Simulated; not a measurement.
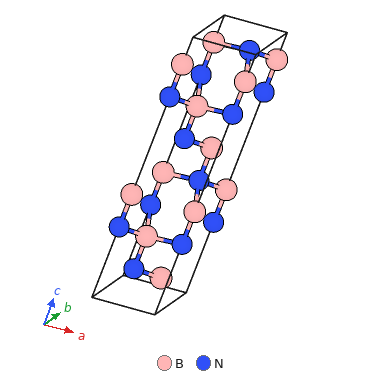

Three computed energy maps of cells of BN. The picture above is the structure of the first map.

Map 1

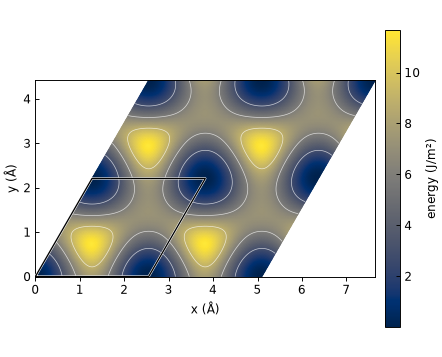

BN (F-43m, No. 216; 12 atoms in the cell). Gamma surface: rigid slide across a plane, one fault a cell; the plane is (1 −1 1) of the conventional cell, and the faces at the cut hold N and B. Places are given modulo a cell vector. The map is drawn in real space over the plane of the slide. Nothing is relaxed (rigid halves, spacing across the cut fixed). Grid: 12 × 12 points; 31 points were computed and 113 follow by symmetry. Energies are in J/m², from the lowest grid point. Level of theory: DFT PBEsol, scalar-relativistic, plane waves, PAW. Settings: cutoff 520 eV, k-mesh 10×10×2 in the order of the run's cell vectors, gaussian smearing 0.05 eV, no spin polarisation.

The picture shows a smooth colour map with a few white contour lines, the outline of one cell of the 2 × 2 shown. Between grid points the surface is interpolated.

Map 2

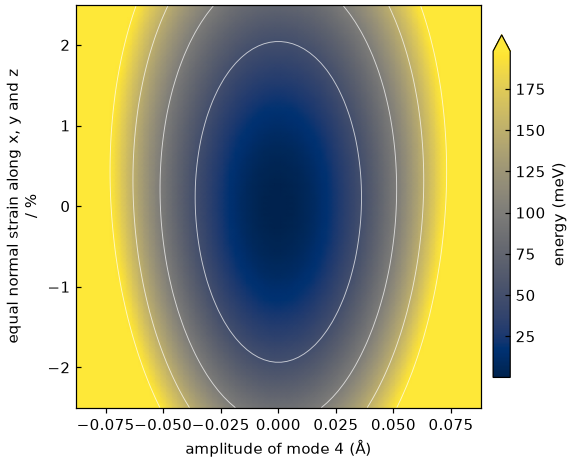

BN (F-43m, No. 216; 2 atoms in the cell). The energy is mapped over a normal mode and a strain (zone-centre modes of the 2-atom cell of this scan). The first coordinate is: amplitude of mode 4 (1045 cm⁻¹), largest displacement in the unstrained cell; the second: equal normal strain along x, y and z. Nothing is relaxed (the pattern is fixed in fractional coordinates). Grid: 9 × 7 points; 35 points were computed and 28 follow by symmetry. Points are written as (first, second). Energies: meV per cell, counted from the lowest grid point. Computed with DFT PBEsol, scalar-relativistic, plane waves, PAW. Settings: cutoff 520 eV, k-mesh 12×12×12, gaussian smearing 0.05 eV, no spin polarisation.

The picture shows a smooth colour map with a few white contour lines, one colour for all values above the top of the scale. Between grid points the surface is interpolated.

Map 3

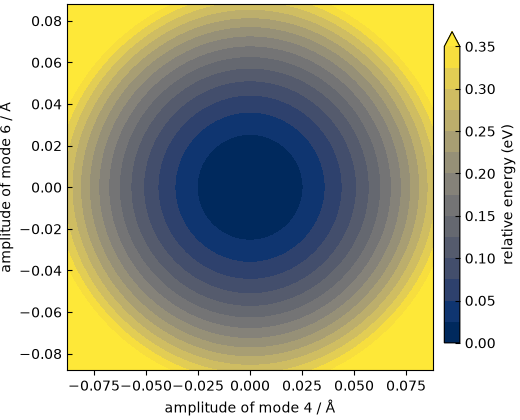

BN (F-43m, No. 216; 2 atoms in the cell). The energy is mapped over two normal modes frozen in (zone-centre modes of the 2-atom cell of this scan). First axis: amplitude of mode 4 (1045 cm⁻¹), largest displacement. Second axis: amplitude of mode 6 (1045 cm⁻¹), largest displacement. Nothing is relaxed (the cell and all other modes fixed). The grid has 9 × 9 points; 15 points were computed and 66 follow by symmetry. Points are written as (first, second). Energies: eV per cell, counted from the lowest grid point. Method: DFT PBEsol, scalar-relativistic, plane waves, PAW. Settings: cutoff 520 eV, k-mesh 12×12×12, gaussian smearing 0.05 eV, no spin polarisation.

The picture shows filled contours, one colour for all values above the top of the scale. Between grid points the surface is interpolated.

What does each map show?

Map 1: The lowest grid point is at (0/12, 0/12) of the cell vectors. No other kind of well shows on this grid. The highest grid point, (4/12, 4/12) of the cell vectors, lies 11.7 J/m² above the lowest. On the interpolated surface the easiest way out of the lowest well to its copy in the next cell or period passes a barrier of about 7.1 J/m². The gap on the k-mesh is 4.3 eV at the lowest point and runs from 1.5 to 4.3 eV over the map.
Map 2: The lowest grid point is at (0.000 Å, 0.00 %). It is the only kind of minimum in the scanned range. The highest grid point, (−0.088 Å, −2.50 %), lies 417 meV above the lowest. The gap on the k-mesh is 4.3 eV at the lowest point and runs from 2.9 to 4.4 eV over the map.
Map 3: The lowest grid point is at (0.000 Å, 0.000 Å). No other kind of well shows on this grid. The highest grid point, (−0.088 Å, −0.088 Å), lies 0.594 eV above the lowest. The gap on the k-mesh is 4.3 eV at the lowest point and runs from 2.3 to 4.3 eV over the map.

Maps 1, 2, 3 start from a relaxed reference structure. Do they show a way to lower its energy?

No. In each of them the reference is the lowest point, within the accuracy of the grid, so it is stable against the distortions scanned (other distortions weren't tried).

PAW datasets: the set soft_1.

Time and hardware: 3 timed runs behind this (inputs of 2 to 12 atoms) took 3.6 to 16 min of wall time each, on 1 to 2 threads of Arm Neoverse N1. Launch command of the longest: `dft run input.yaml --threads 2 --pin off --max-ram 4096MiB --backend cpu --events-out ev --progress --plain --runs-dir out`. The hosts were shared, so the times are rough. The program was a development build.
